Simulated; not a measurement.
TlF

The calculation's input:

```
crystal:
  lattice:
    - [-1.7743234325, 1.7743234325, 3.45266119]
    - [1.7743234325, -1.7743234325, 3.45266119]
    - [1.7743234325, 1.7743234325, -3.45266119]
  atoms:
    - { symbol: Tl, position: [0.0, 0.0, 0.0] }
    - { symbol: F, position: [0.5, 0.5, 0.0] }
basis:
  ecutwfc: 500
kpoints:
  mp_grid: { grid: [12, 12, 12] }
hamiltonian:
  xc: r2scan
scf:
  occupations: { method: gaussian, width: 0.05 }
output:
  forces: true
  stress: true
  eigenvalues: true
  write_density: true
  write_potential: true
  elf: true
  volumetric_format: npy
```

Command:

```sh
dft run input.yaml --threads 1 --pin off --max-ram 2560MiB --backend cpu --events-out ev --progress --plain --runs-dir out
```

Below, planes, directions and counts refer to the conventional cell (a = 3.55 Å, b = 3.55 Å, c = 6.91 Å, α = 90.00°, β = 90.00°, γ = 90.00°).

Space group I4/mmm; computed pressure about 7 GPa in this cell.

Level of theory: DFT r2SCAN, scalar-relativistic, plane waves, PAW.

Core electrons are frozen (PAW), and the valence fields are smoothed inside the atomic spheres.

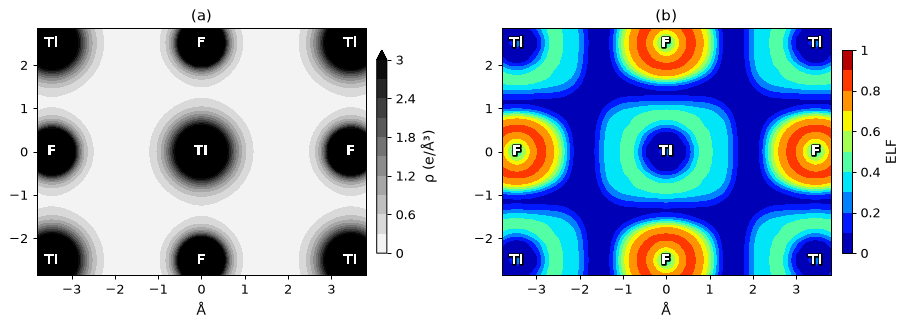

Figure 1. (a) valence charge density (pseudo); (b) ELF on the (110) plane of the conventional cell.

What does the map show?

Answer.
- Atoms in the plane: Tl and F.
- Tl–F (2.51 Å): ρ at the midpoint is about 0.29 e/Å³, with its minimum of 0.25 e/Å³ about 1.4 Å from Tl; the ELF is about 0.10 at the midpoint: no shared electron pair shows on this line.
- Between the atoms the lowest density in this plane is 0.02 e/Å³.

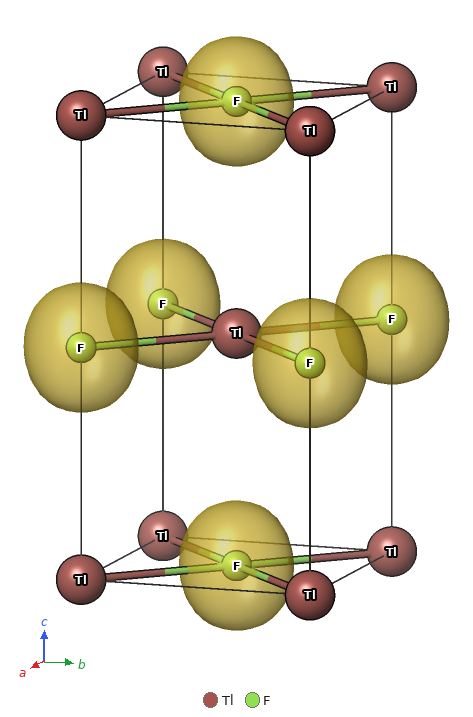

Figure 2. Isosurface of the electron localisation function at 0.6 (yellow), seen slightly off an axis. Only the valence region is drawn (cores and ρ < 0.01 e/Å³ removed). Sticks mark near contacts.

What do the ELF domains correspond to?

Answer. The ELF exceeds this value in two regions wrapped around F (the valence shell of each), counted in one cell of 4 atoms. Regions shared between cells count once.

Metal or insulator at this level of theory?

Answer. It is gapped, with a Kohn–Sham gap of 2.0 eV at the computed k-points, an upper bound to the gap of this method.

A run of the r2SCAN single point behind this (2 atoms in its input) took 17 s of wall time on one thread of Arm Neoverse V1, with a peak memory of 0.52 GiB. The host was shared, and the program was a development build.
